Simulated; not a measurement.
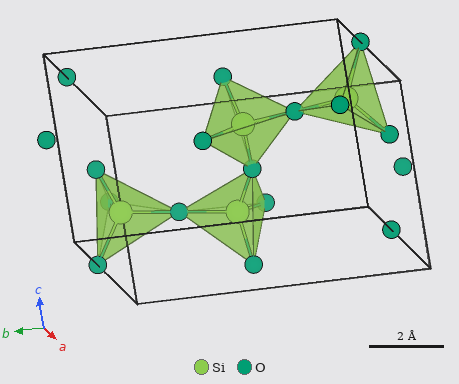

Crystal structure, polyhedral style, seen from a general direction. The wireframe shows the conventional unit cell. Some atoms of the next cells are drawn as well. Cell: a = 5.187 Å, b = 8.465 Å, c = 5.227 Å, α = 90.00°, β = 119.22°, γ = 90.00°.

- The solid is SiO$_{2}$.
- Space group: P2_1 (No. 4). Lattice: primitive monoclinic.
- With Z = 4, the cell contains 4 Si, 8 O.
- The polyhedra are SiO4 tetrahedra; they share corners.
- The coordination shell of Si holds four O in a tetrahedral arrangement at about 1.6 Å. The O atoms are each bonded to two Si at about 1.6 Å.
- The bonds build a three-dimensional framework.

The structure comes from a structure listed in the Materials Project. Earlier steps of the study, as a rule a relaxation of our own, may have changed the cell and positions, so they can lie some per cent off the listed ones. A calculation with the program used it as input.

A run of the PBE single point behind this (12 atoms in its input) needed 5.1 s (wall time) on 2 threads of Arm Neoverse V2, with a peak memory of 0.44 GiB. The host was shared, so the time is rough. The program was a development build.
